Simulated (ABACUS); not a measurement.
**LiPb: 7 runs along one coordinate**

System: LiPb (Pm-3m, 2 atoms in the cell).
Method: Kohn-Sham DFT of a periodic cell, PBE, PseudoDojo NC SR 0.4.1 PBE standard, no spin polarisation (ABACUS 3.10.1).

The 7 runs differ only in the geometry, by an even scaling of the cell at fixed fractional positions. The structure derives from an entry of the Crystallography Open Database.

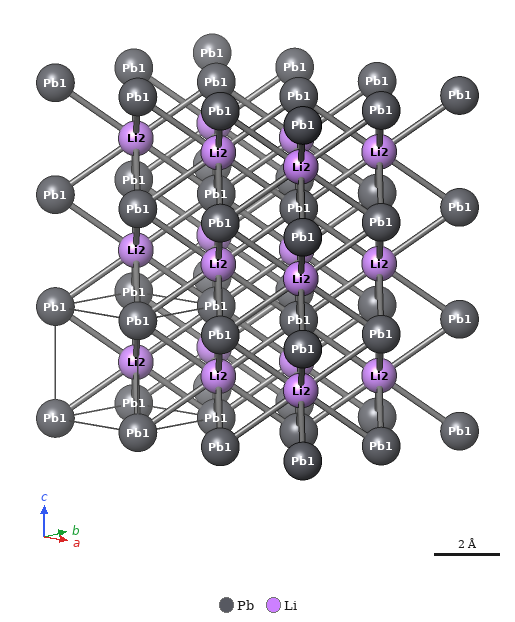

Figure 1. The structure of run 4 (ball-and-stick view of the cell of the calculation, repeated 3 × 2 × 3, seen at an oblique angle; atoms are numbered from 1 in the order of the input).

## Input file of run 4
```
INPUT_PARAMETERS
suffix              LiPb
calculation         scf
basis_type          pw
pseudo_dir          ./
symmetry            1
dft_functional      pbe
ecutwfc             74
pseudo_rcut         10
nspin               1
nbands              13
ks_solver           dav
smearing_method     fd
smearing_sigma      0.00367493
scf_thr             1e-08
scf_nmax            100
mixing_type         broyden
mixing_beta         0.7
cal_force           1
cal_stress          1
kpar                4
```

## File STRU of run 4
```
ATOMIC_SPECIES
Pb 207.2000 Pb.upf
Li 6.9400 Li.upf

LATTICE_CONSTANT
1.8897261246

LATTICE_VECTORS
3.5220000000 0.0000000000 0.0000000000
0.0000000000 3.5220000000 0.0000000000
0.0000000000 0.0000000000 3.5220000000

ATOMIC_POSITIONS
Direct

Pb
0.0
1
0.0000000000 0.0000000000 0.0000000000 1 1 1

Li
0.0
1
0.5000000000 0.5000000000 0.5000000000 1 1 1
```

## File KPT of run 4
```
K_POINTS
0
Gamma
8 8 8 0 0 0
```

Command:
```bash
OMP_NUM_THREADS=1 mpirun -np 4 abacus > log
```

Run 5 differs from it as follows:
```diff
-3.5220000000 0.0000000000 0.0000000000
-0.0000000000 3.5220000000 0.0000000000
-0.0000000000 0.0000000000 3.5220000000
+3.5453251831 0.0000000000 0.0000000000
+0.0000000000 3.5453251831 0.0000000000
+0.0000000000 0.0000000000 3.5453251831
```

## Results, with one run withheld

```csv
run,volume per atom (Å³),"free energy per atom, from the lowest run given (meV)",pressure (GPa)
1,20.534,27.95,4.23
2,20.971,17.72,3.25
3,21.407,10.04,2.36
4,21.844,4.67,1.55
5,22.281,?,?
6,22.718,0.00,0.16
7,23.155,0.32,−0.44
```

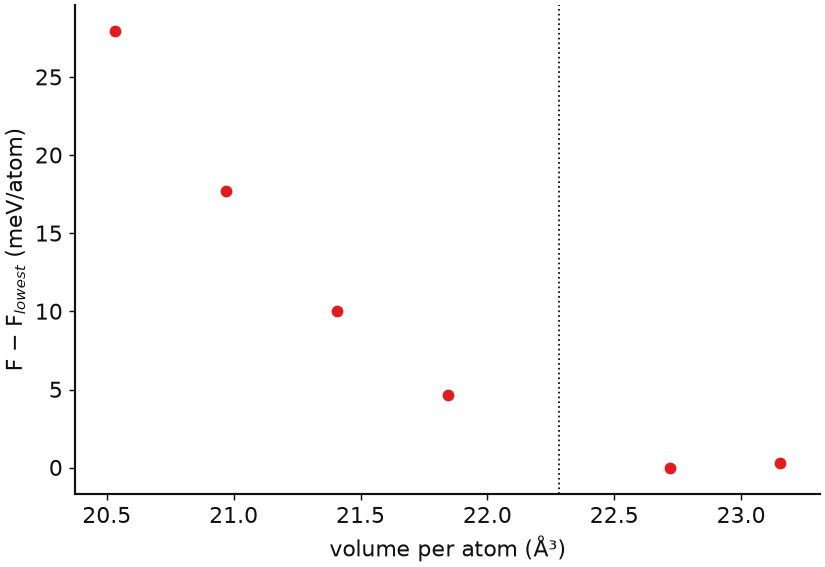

Figure 2. Free energy per atom of the runs given; the dotted line marks run 5.

Estimate the energy of run 5 from the others.

A cubic polynomial in V^(−2/3) (the Birch–Murnaghan form), fitted to the 6 runs given, misses them by at most 0.01 meV per atom. With x = V^(−2/3) − 0.12838 Å⁻², it reads F = 5.7553 + 2789.6 x + 3.344e+05 x² + 2.1268e+05 x³ (meV per atom). At run 5 it gives 1.39 meV per atom, and the run itself gives 1.39. The slope of the fit gives a pressure −dF/dV of 0.85 GPa there, and the run prints 0.82 GPa. The fit has its minimum at 22.849 Å³ per atom, where V d²F/dV² gives 31.9 GPa: the bulk modulus at this level, since symmetry fixes the shape and the positions.

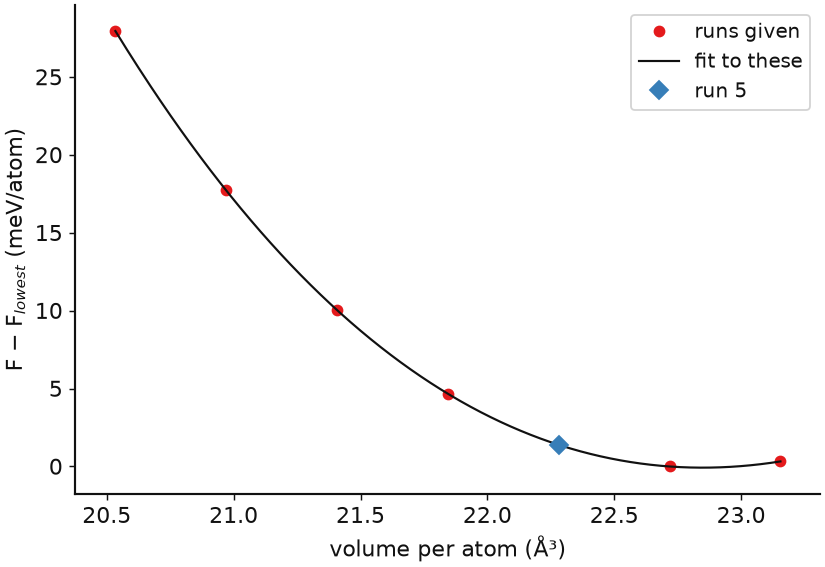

Figure 3. The fit and the withheld run.

## Some lines of the output (run 5)
```
[...]
                          Volume (Bohr^3) = 300.722
                             Volume (A^3) = 44.5623
 E_Fermi        0.6224099242         8.4683214611
 E_Fermi        0.6159668023         8.3806582902
 E_Fermi        0.6158641904         8.3792621839
 E_Fermi        0.6155960184         8.3756135166
 E_KS(sigma->0) -155.2127988744      -2111.7784672199
 E_Fermi        0.6156004872         8.3756743180
 final etot is -2111.7836371 eV
 EFERMI = 8.375674318 eV
 TOTAL-PRESSURE: 8.235008 KBAR
 !FINAL_ETOT_IS -2111.7836370910804362 eV
```

Notes: Spin–orbit coupling is left out, which matters for Pb.

Cost: 7 timed runs behind this (PBE equation of state; inputs of 2 atoms) took 3.3 to 4.4 s of wall time each (median 4.3 s), on 4 MPI ranks of AMD EPYC 7B13 (Zen 3). The hosts were shared, so the times are rough.
